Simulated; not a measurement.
**Zn$_{32}$NO$_{31}$: geometry relaxation (part 1 of 4)**

The run: geometry relaxation of Zn$_{32}$NO$_{31}$ (defect cell, 64 atoms in the cell). Method and program: DFT PBE, scalar-relativistic, plane waves, PAW, spin-polarised.

The structure derives from a Materials Project entry.

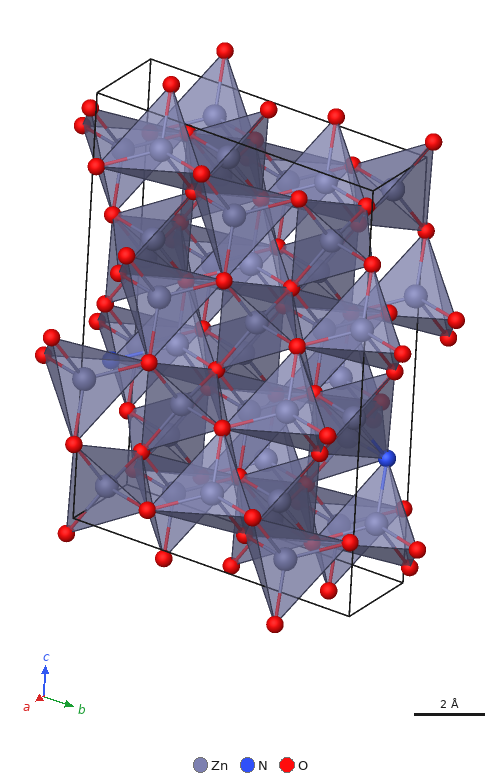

Figure 1. The starting structure (polyhedral view of the cell of the calculation, seen slightly off an axis; polyhedra are completed across the faces of the cell). An atom can appear more than once, as a periodic image.

### Input file
```yaml
crystal:
  lattice:
    - [5.51757, 5.51757, -3.258779]
    - [-5.51757, 5.51757, 3.258779]
    - [5.51757, -5.51757, 9.776337]
  atoms:
    - { symbol: Zn, position: [0.181973, 0.170493, 0.170493] }
    - { symbol: Zn, position: [0.181973, 0.420493, 0.420493] }
    - { symbol: Zn, position: [0.681973, 0.670493, 0.170493] }
    - { symbol: Zn, position: [0.181973, 0.670493, 0.670493] }
    - { symbol: Zn, position: [0.181973, 0.920493, 0.920493] }
    - { symbol: Zn, position: [0.6823895865, 0.9197191613, 0.4230022383], spin: 0.5 }
    - { symbol: Zn, position: [0.681973, 0.170493, 0.670493] }
    - { symbol: Zn, position: [0.681973, 0.420493, 0.920493] }
    - { symbol: Zn, position: [0.818027, 0.329507, 0.329507] }
    - { symbol: Zn, position: [0.818027, 0.579507, 0.579507] }
    - { symbol: Zn, position: [0.3197505871, 0.8355440238, 0.3307339537], spin: 0.5 }
    - { symbol: Zn, position: [0.818027, 0.829507, 0.829507] }
    - { symbol: Zn, position: [0.818027, 0.079507, 0.079507] }
    - { symbol: Zn, position: [0.318027, 0.079507, 0.579507] }
    - { symbol: Zn, position: [0.318027, 0.329507, 0.829507] }
    - { symbol: Zn, position: [0.318027, 0.579507, 0.079507] }
    - { symbol: Zn, position: [0.5000167993, 0.98627978, 0.1743247369], spin: 0.5 }
    - { symbol: Zn, position: [0.4998206093, 0.2423799887, 0.4241604357], spin: 0.5 }
    - { symbol: Zn, position: [0.0, 0.488521, 0.170493] }
    - { symbol: Zn, position: [0.5, 0.488521, 0.670493] }
    - { symbol: Zn, position: [0.5, 0.738521, 0.920493] }
    - { symbol: Zn, position: [0.0, 0.738521, 0.420493] }
    - { symbol: Zn, position: [0.0, 0.988521, 0.670493] }
    - { symbol: Zn, position: [0.0, 0.238521, 0.920493] }
    - { symbol: Zn, position: [0.5, 0.261479, 0.079507] }
    - { symbol: Zn, position: [0.5, 0.511479, 0.329507] }
    - { symbol: Zn, position: [0.0, 0.761479, 0.079507] }
    - { symbol: Zn, position: [0.5, 0.761479, 0.579507] }
    - { symbol: Zn, position: [0.5, 0.011479, 0.829507] }
    - { symbol: Zn, position: [0.0, 0.011479, 0.329507] }
    - { symbol: Zn, position: [0.0, 0.261479, 0.579507] }
    - { symbol: Zn, position: [0.0, 0.511479, 0.829507] }
    - { symbol: "N", position: [0.5004504771, 0.010944331, 0.3341716647], spin: 0.5 }
    - { symbol: O, position: [0.5, 0.262064, 0.579312] }
    - { symbol: O, position: [0.0, 0.512064, 0.329312] }
    - { symbol: O, position: [0.5, 0.512064, 0.829312] }
    - { symbol: O, position: [0.5, 0.762064, 0.079312] }
    - { symbol: O, position: [0.0, 0.762064, 0.579312] }
    - { symbol: O, position: [0.0, 0.012064, 0.829312] }
    - { symbol: O, position: [0.0, 0.262064, 0.079312] }
    - { symbol: O, position: [0.5, 0.487936, 0.170688] }
    - { symbol: O, position: [0.5033932269, 0.7408002588, 0.4249290182] }
    - { symbol: O, position: [0.0, 0.987936, 0.170688] }
    - { symbol: O, position: [0.5, 0.987936, 0.670688] }
    - { symbol: O, position: [0.5, 0.237936, 0.920688] }
    - { symbol: O, position: [0.0, 0.237936, 0.420688] }
    - { symbol: O, position: [0.0, 0.487936, 0.670688] }
    - { symbol: O, position: [0.0, 0.737936, 0.920688] }
    - { symbol: O, position: [0.682753, 0.170688, 0.170688] }
    - { symbol: O, position: [0.682753, 0.420688, 0.420688] }
    - { symbol: O, position: [0.182753, 0.670688, 0.170688] }
    - { symbol: O, position: [0.682753, 0.670688, 0.670688] }
    - { symbol: O, position: [0.682753, 0.920688, 0.920688] }
    - { symbol: O, position: [0.182753, 0.920688, 0.420688] }
    - { symbol: O, position: [0.182753, 0.170688, 0.670688] }
    - { symbol: O, position: [0.182753, 0.420688, 0.920688] }
    - { symbol: O, position: [0.317247, 0.079312, 0.079312] }
    - { symbol: O, position: [0.317247, 0.329312, 0.329312] }
    - { symbol: O, position: [0.817247, 0.579312, 0.079312] }
    - { symbol: O, position: [0.317247, 0.579312, 0.579312] }
    - { symbol: O, position: [0.317247, 0.829312, 0.829312] }
    - { symbol: O, position: [0.817247, 0.829312, 0.329312] }
    - { symbol: O, position: [0.817247, 0.079312, 0.579312] }
    - { symbol: O, position: [0.817247, 0.329312, 0.829312] }
magnetization:
  spin_polarized: true
basis:
  ecutwfc: 420
  fft_grid_basis: typed
kpoints:
  mp_grid: { grid: [2, 2, 2] }
hamiltonian:
  xc: pbe
  pseudopotentials: { kind: paw }
scf:
  occupations: { method: gaussian, width: 0.05 }
output:
  forces: true
  stress: false
  eigenvalues: false
  bader: false
  write_density: false
  volumetric_format: npy
  populations: true
relax:
  adjacent_minimum: "off"
  max_steps: 30
  f_tol: 0.05
```

Launch command:
```bash
dft run input.yaml --threads 8 --pin off --max-ram 16384MiB --backend cpu --events-out ev --progress --plain --runs-dir out
```

### The program's output
```
settings of this run that can trade accuracy for cost: output.eigenvalues: false. Do not mix this run's numbers with those of runs without the same settings; the input reference describes each key
Engine: dft, aarch64-unknown-linux-gnu
Pseudopotentials: kind: paw
Pseudopotential: Zn, paw, valence charge 12, recommended cutoff 420 eV (normal), Zn.paw
Pseudopotential: N, paw, valence charge 5, recommended cutoff 420 eV (normal), N.paw
Pseudopotential: O, paw, valence charge 6, recommended cutoff 420 eV (normal), O.paw
Functional definition: PBE
  parameter kappa = 0.804
  parameter beta = 0.06672455060314922
  exchange = pbe_x(kappa = kappa, mu = beta*pi^2/3)
  correlation = pbe_c(beta = beta)
Crystal: 64 atoms, lattice volume = 793.671 Å³
Basis set: ecut = 420 eV, 15551 PW (Γ), exchange–correlation on 120×120×180 points (8 copies of the dense FFT grid, shifted against one another)
Bands: 353, of which v1, the nominal top of the filled ones, is band 288 counted from 1 (287 counted from 0)
Symmetry: 1 space group operations
Space group: P1 (ITA 1), of the structure as read, at distance tolerance 9.3e-5 Å
Magnetic group: BNS 1.1 (UNI 1), of the structure as read, at distance tolerance 9.3e-5 Å
k-points: 8
Non-local potential: Zn, projectors of the file, l = 0: 2, l = 1: 2, l = 2: 3, l = 3: 1
Non-local potential: N, projectors of the file, l = 0: 2, l = 1: 2, l = 2: 1
Non-local potential: O, projectors of the file, l = 0: 2, l = 1: 2, l = 2: 1
PAW form: soft (Blöchl's): semilocal exchange-correlation on the pseudo side does not see the compensation charge
PAW one-centre angular grid: Zn, 590 points (default); XC on 64 Gauss nodes
PAW one-centre angular grid: N, 110 points (default); XC on 64 Gauss nodes
PAW one-centre angular grid: O, 110 points (default); XC on 64 Gauss nodes
Initial density: superposition of atomic densities (chi_scale 0.1, normalization cell, long waves kept (reshape's long-wave potential 0.23 eV rms))
Starting moments: Σ|m| = 2.5 μB on 5 of 64 sites
Initial wavefunctions: pseudopotential atomic-orbital guess
Functional: x = pbe(κ = 0.804, μ = 0.2195149727645171), c = pbe(β = 0.06672455060314922)
SCF iter   1: F=—  HF=-124208.255438 eV  |F-HF|=—  |Δ(HF+E_count)|=         —  Δρ=5.85e-2 (↑4.71e-2 ↓5.85e-2)  dr2=5.56e1  dr2_m=2.07e0  M=0.020 μB ∫|m|=0.211 μB  β_m=0.30  ethr=3.10e-3  ⟨swp⟩=5.9  Hψ=20419  notcnv=0  defer=10
preconditioner: auto → Resta (q_TF=auto, 2.586 Å⁻¹)  ε∞=6.3  [insulator: Δε(μ)=0.082 eV  Ē_g=13.787 eV  σ=0.050 eV  W_gap=0.51  n_scr=238 (ndim 8)  ℏωp=31.6 eV  f_vac=0.004  D(μ)=9.02/eV (n_scr^D=32)  ε∞_Penn≈6.3]
spin=Collinear: Resta preconditioning applied to the charge; magnetization (m = ρ↑ − ρ↓) channel mixes plain (no charge-response kernel on spin).
SCF iter   2: F=—  HF=-124196.054732 eV  |F-HF|=—  |Δ(HF+E_count)|=    1.22e1  Δρ=3.12e-2 (↑2.52e-2 ↓3.12e-2)  dr2=1.63e1  dr2_m=9.27e-1  M=0.385 μB ∫|m|=0.427 μB  β_m=0.30  ethr=3.10e-3  ⟨swp⟩=2.0  Hψ=10686  notcnv=0  defer=962
preconditioner: auto → Kerker (q_TF=auto, 2.586 Å⁻¹)  [metal: Δε(μ)=0.006 eV  Ē_g=13.206 eV  σ=0.050 eV  W_gap=0.06  n_scr=238 (ndim 8)  ℏωp=31.6 eV  f_vac=0.006  D(μ)=11.16/eV (n_scr^D=44)]
spin=Collinear: Kerker preconditioning applied to the charge; magnetization (m = ρ↑ − ρ↓) channel mixes plain (no charge-response kernel on spin).
SCF iter   3: F=—  HF=-124192.212464 eV  |F-HF|=—  |Δ(HF+E_count)|=    3.84e0  Δρ=1.30e-2 (↑1.15e-2 ↓1.30e-2)  dr2=3.04e0  dr2_m=3.69e-1  M=0.999 μB ∫|m|=1.010 μB  β_m=0.30  ethr=2.84e-3  ⟨swp⟩=3.0  Hψ=10686  notcnv=0  defer=962
SCF iter   4: F=—  HF=-124191.345826 eV  |F-HF|=—  |Δ(HF+E_count)|=   8.67e-1  Δρ=7.74e-3 (↑6.74e-3 ↓7.74e-3)  dr2=9.67e-1  dr2_m=1.85e-1  M=0.961 μB ∫|m|=0.976 μB  β_m=0.30  ethr=5.28e-4  ⟨swp⟩=2.0  Hψ=8876  notcnv=0  defer=962
SCF iter   5: F=—  HF=-124191.321337 eV  |F-HF|=—  |Δ(HF+E_count)|=   2.45e-2  Δρ=5.55e-3 (↑5.55e-3 ↓4.58e-3)  dr2=2.72e-1  dr2_m=8.88e-2  M=0.961 μB ∫|m|=0.987 μB  β_m=0.30  ethr=1.68e-4  ⟨swp⟩=2.0  Hψ=10686  notcnv=0  defer=962
SCF iter   6: F=—  HF=-124191.475947 eV  |F-HF|=—  |Δ(HF+E_count)|=   1.55e-1  Δρ=2.95e-3 (↑2.95e-3 ↓2.45e-3)  dr2=5.43e-2  dr2_m=4.49e-2  M=0.981 μB ∫|m|=1.015 μB  β_m=0.30  ethr=4.73e-5  ⟨swp⟩=2.0  Hψ=8876  notcnv=0  defer=962
SCF iter   7: F=—  HF=-124191.484451 eV  |F-HF|=—  |Δ(HF+E_count)|=   8.50e-3  Δρ=2.05e-3 (↑2.05e-3 ↓1.95e-3)  dr2=2.48e-2  dr2_m=2.37e-2  M=0.976 μB ∫|m|=1.019 μB  β_m=0.30  ethr=9.45e-6  ⟨swp⟩=2.9  Hψ=9750  notcnv=0  defer=962
SCF iter   8: F=—  HF=-124191.491968 eV  |F-HF|=—  |Δ(HF+E_count)|=   7.52e-3  Δρ=1.62e-3 (↑1.24e-3 ↓1.62e-3)  dr2=8.46e-3  dr2_m=1.31e-2  M=0.985 μB ∫|m|=1.034 μB  β_m=0.30  ethr=4.31e-6  ⟨swp⟩=2.0  Hψ=8918  notcnv=0  defer=962
SCF iter   9: F=—  HF=-124191.505581 eV  |F-HF|=—  |Δ(HF+E_count)|=   1.36e-2  Δρ=1.19e-3 (↑9.30e-4 ↓1.19e-3)  dr2=6.14e-3  dr2_m=7.56e-3  M=0.992 μB ∫|m|=1.047 μB  β_m=0.30  ethr=1.47e-6  ⟨swp⟩=2.0  Hψ=8798  notcnv=0  defer=962
SCF iter  10: F=—  HF=-124191.507010 eV  |F-HF|=—  |Δ(HF+E_count)|=   1.43e-3  Δρ=8.31e-4 (↑7.53e-4 ↓8.31e-4)  dr2=3.49e-3  dr2_m=4.29e-3  M=0.993 μB ∫|m|=1.053 μB  β_m=0.30  ethr=1.07e-6  ⟨swp⟩=2.0  Hψ=8912  notcnv=0  defer=962
SCF iter  11: F=—  HF=-124191.507494 eV  |F-HF|=—  |Δ(HF+E_count)|=   4.84e-4  Δρ=6.11e-4 (↑5.72e-4 ↓6.11e-4)  dr2=1.95e-3  dr2_m=2.44e-3  M=0.992 μB ∫|m|=1.057 μB  β_m=0.30  ethr=6.07e-7  ⟨swp⟩=2.1  Hψ=8792  notcnv=0  defer=962
Mixer restart at iter 11: flushing history
spin-set hold released at iteration 11 (site moments contracting): the magnetisation degrees of freedom join the quasi-Newton model from the next iteration; the mixer history was flushed
SCF iter  12: F=—  HF=-124191.508120 eV  |F-HF|=—  |Δ(HF+E_count)|=   6.26e-4  Δρ=5.19e-4 (↑4.30e-4 ↓5.19e-4)  dr2=1.97e-3  dr2_m=1.53e-3  M=0.993 μB ∫|m|=1.061 μB  β_m=0.65  ethr=3.39e-7  ⟨swp⟩=2.0  Hψ=7769  notcnv=0  defer=962
SCF iter  13: F=—  HF=-124191.509468 eV  |F-HF|=—  |Δ(HF+E_count)|=   1.35e-3  Δρ=3.07e-4 (↑1.12e-4 ↓3.07e-4)  dr2=1.70e-3  dr2_m=2.04e-4  M=0.994 μB ∫|m|=1.073 μB  β_m=0.82  ethr=3.39e-7  ⟨swp⟩=2.0  Hψ=9029  notcnv=0  defer=962
SCF iter  14: F=—  HF=-124191.509665 eV  |F-HF|=—  |Δ(HF+E_count)|=   1.98e-4  Δρ=2.16e-4 (↑1.32e-4 ↓2.16e-4)  dr2=1.47e-3  dr2_m=5.50e-5  M=0.994 μB ∫|m|=1.075 μB  β_m=0.71  ethr=2.95e-7  ⟨swp⟩=2.0  Hψ=9208  notcnv=0  defer=962
SCF iter  15: F=—  HF=-124191.509319 eV  |F-HF|=—  |Δ(HF+E_count)|=   3.47e-4  Δρ=8.90e-5 (↑4.67e-5 ↓8.90e-5)  dr2=4.39e-4  dr2_m=1.57e-5  M=0.993 μB ∫|m|=1.074 μB  β_m=0.86  ethr=2.56e-7  ⟨swp⟩=2.0  Hψ=8969  notcnv=0  defer=962
SCF iter  16: F=—  HF=-124191.509301 eV  |F-HF|=—  |Δ(HF+E_count)|=   1.80e-5  Δρ=7.19e-5 (↑4.21e-5 ↓7.19e-5)  dr2=2.45e-4  dr2_m=6.55e-6  M=0.993 μB ∫|m|=1.073 μB  β_m=0.86  ethr=7.64e-8  ⟨swp⟩=2.0  Hψ=9247  notcnv=0  defer=962
SCF iter  17: F=—  HF=-124191.509292 eV  |F-HF|=—  |Δ(HF+E_count)|=   8.70e-6  Δρ=6.82e-5 (↑3.42e-5 ↓6.82e-5)  dr2=1.64e-4  dr2_m=6.04e-6  M=0.992 μB ∫|m|=1.073 μB  β_m=0.81  ethr=4.27e-8  ⟨swp⟩=2.0  Hψ=9247  notcnv=0  defer=962
SCF iter  18: F=—  HF=-124191.509274 eV  |F-HF|=—  |Δ(HF+E_count)|=   1.84e-5  Δρ=3.49e-5 (↑2.36e-5 ↓3.49e-5)  dr2=7.50e-5  dr2_m=8.80e-7  M=0.992 μB ∫|m|=1.072 μB  β_m=0.82  ethr=2.85e-8  ⟨swp⟩=2.0  Hψ=8797  notcnv=0  defer=962
SCF iter  19: F=—  HF=-124191.509264 eV  |F-HF|=—  |Δ(HF+E_count)|=   9.03e-6  Δρ=3.21e-5 (↑1.90e-5 ↓3.21e-5)  dr2=4.08e-5  dr2_m=1.02e-6  M=0.992 μB ∫|m|=1.073 μB  β_m=0.73  ethr=1.09e-8  ⟨swp⟩=3.6  Hψ=15219  notcnv=0
SCF iter  20: F=—  HF=-124191.509257 eV  |F-HF|=—  |Δ(HF+E_count)|=   7.38e-6  Δρ=2.22e-5 (↑9.07e-6 ↓2.22e-5)  dr2=1.29e-5  dr2_m=7.51e-7  M=0.992 μB ∫|m|=1.073 μB  β_m=0.86  ethr=7.10e-9  ⟨swp⟩=3.0  Hψ=14413  notcnv=0
SCF iter  21: F=-124191.509248 eV  HF=-124191.509257 eV  |F-HF|=9.48e-6  |Δ(HF+E_count)|=   3.35e-7  Δρ=1.71e-5 (↑1.16e-5 ↓1.71e-5)  dr2=8.32e-6  dr2_m=1.74e-7  M=0.992 μB ∫|m|=1.073 μB  ethr=2.25e-9  ⟨swp⟩=3.1  Hψ=14420  notcnv=0
SCF 1 converged in 21 iterations: F = -124191.509248 eV  dr2 = 8.32e-6
  greatest PAW one-centre occupation: 0.988 electrons in one spin orbital (limit 2), on the Zn atom at site 16 (counted from 0), in its partial waves of l = 2
relax step   1: F+E_penalty+E_count = -124191.50924797 eV  Δ(F+E_penalty+E_count) = +0.000e0 eV  max|allowed force component| = 9.307e-1 eV/Å  Δτ_max = 0.0000 Å  (21 SCF iters, dr2 threshold 6.25e-5 eV, accepted)
Initial density: handed on by an earlier stage of this run
Starting moments: Σ|m| = 2.5 μB on 5 of 64 sites; this step starts from the density that it was given
Initial wavefunctions: those handed on with the density
iter 1 solved again at ethr=7.23e-6 eV; its pass at ethr=3.10e-3 eV (dr2=4.16e-2 eV) is discarded
SCF iter   1: F=—  HF=-124191.597505 eV  |F-HF|=—  |Δ(HF+E_count)|=         —  Δρ=2.51e-3 (↑1.15e-3 ↓2.51e-3)  dr2=4.34e-2  dr2_m=1.41e-2  M=0.947 μB ∫|m|=1.034 μB  β_m=0.30  ethr=7.23e-6  ⟨swp⟩=2.1  Hψ=17845  notcnv=0  defer=962
preconditioner: auto → Kerker (q_TF=auto, 2.586 Å⁻¹)  [metal: Δε(μ)=0.021 eV  Ē_g=12.581 eV  σ=0.050 eV  W_gap=0.23  n_scr=238 (ndim 8)  ℏωp=31.6 eV  f_vac=0.067  D(μ)=10.25/eV (n_scr^D=40)]
spin=Collinear: Kerker preconditioning applied to the charge; magnetization (m = ρ↑ − ρ↓) channel mixes plain (no charge-response kernel on spin).
SCF iter   2: F=—  HF=-124191.594410 eV  |F-HF|=—  |Δ(HF+E_count)|=   3.09e-3  Δρ=1.70e-3 (↑8.16e-4 ↓1.70e-3)  dr2=1.72e-2  dr2_m=6.86e-3  M=0.961 μB ∫|m|=1.045 μB  β_m=0.57  ethr=7.23e-6  ⟨swp⟩=2.0  Hψ=8793  notcnv=0  defer=962
SCF iter   3: F=—  HF=-124191.592946 eV  |F-HF|=—  |Δ(HF+E_count)|=   1.46e-3  Δρ=4.94e-4 (↑1.97e-4 ↓4.94e-4)  dr2=4.07e-3  dr2_m=4.64e-4  M=0.961 μB ∫|m|=1.043 μB  β_m=0.58  ethr=2.99e-6  ⟨swp⟩=2.0  Hψ=8793  notcnv=0  defer=962
SCF iter   4: F=—  HF=-124191.592755 eV  |F-HF|=—  |Δ(HF+E_count)|=   1.92e-4  Δρ=1.82e-4 (↑8.62e-5 ↓1.82e-4)  dr2=9.41e-4  dr2_m=6.53e-5  M=0.967 μB ∫|m|=1.048 μB  β_m=0.79  ethr=7.07e-7  ⟨swp⟩=2.0  Hψ=8798  notcnv=0  defer=962
SCF iter   5: F=—  HF=-124191.592803 eV  |F-HF|=—  |Δ(HF+E_count)|=   4.78e-5  Δρ=1.33e-4 (↑8.96e-5 ↓1.33e-4)  dr2=5.76e-4  dr2_m=1.19e-5  M=0.968 μB ∫|m|=1.048 μB  β_m=0.65  ethr=1.64e-7  ⟨swp⟩=2.0  Hψ=8798  notcnv=0  defer=962
SCF iter   6: F=—  HF=-124191.592646 eV  |F-HF|=—  |Δ(HF+E_count)|=   1.57e-4  Δρ=3.86e-5 (↑3.19e-5 ↓3.86e-5)  dr2=1.87e-4  dr2_m=2.15e-6  M=0.970 μB ∫|m|=1.049 μB  β_m=0.82  ethr=1.00e-7  ⟨swp⟩=2.0  Hψ=8794  notcnv=0  defer=962
SCF iter   7: F=—  HF=-124191.592639 eV  |F-HF|=—  |Δ(HF+E_count)|=   6.82e-6  Δρ=4.82e-5 (↑3.08e-5 ↓4.82e-5)  dr2=8.41e-5  dr2_m=2.62e-6  M=0.971 μB ∫|m|=1.050 μB  β_m=0.74  ethr=3.25e-8  ⟨swp⟩=2.0  Hψ=8793  notcnv=0  defer=962
iter 8 did not close the SCF: its close was put off for a magnetic moment that had not settled (scf_convergence_deferred on its scf_iter line)
SCF iter   8: F=-124191.592593 eV  HF=-124191.592629 eV  |F-HF|=3.57e-5  |Δ(HF+E_count)|=   9.95e-6  Δρ=3.13e-5 (↑1.60e-5 ↓3.13e-5)  dr2=4.09e-5  dr2_m=1.72e-6  M=0.971 μB ∫|m|=1.051 μB  β_m=0.82  ethr=9.41e-9  ⟨swp⟩=3.7  Hψ=15570  notcnv=0
iter 9 did not close the SCF: its close was put off for a magnetic moment that had not settled (scf_convergence_deferred on its scf_iter line)
SCF iter   9: F=-124191.592609 eV  HF=-124191.592628 eV  |F-HF|=1.93e-5  |Δ(HF+E_count)|=   7.03e-7  Δρ=2.39e-5 (↑1.60e-5 ↓2.39e-5)  dr2=1.89e-5  dr2_m=5.23e-7  M=0.971 μB ∫|m|=1.051 μB  β_m=0.74  ethr=7.12e-9  ⟨swp⟩=1.2  Hψ=15457  notcnv=0
SCF iter  10: F=-124191.592616 eV  HF=-124191.592626 eV  |F-HF|=9.85e-6  |Δ(HF+E_count)|=   2.40e-6  Δρ=1.35e-5 (↑9.78e-6 ↓1.35e-5)  dr2=1.03e-5  dr2_m=1.33e-7  M=0.971 μB ∫|m|=1.051 μB  ethr=3.29e-9  ⟨swp⟩=1.1  Hψ=14973  notcnv=0
SCF 2 converged in 10 iterations: F = -124191.592616 eV  dr2 = 1.03e-5
relax step   2: F+E_penalty+E_count = -124191.59261605 eV  Δ(F+E_penalty+E_count) = -8.337e-2 eV  max|allowed force component| = 6.100e-1 eV/Å  Δτ_max = 0.0370 Å  (10 SCF iters, dr2 threshold 5.41e-5 eV, accepted)
```

Run time: the run behind this (64 atoms in its input) took 5.8 min on 8 threads of Arm Neoverse V1, with a peak memory of 10 GiB. The host was shared, so the time is rough. The program was a development build.
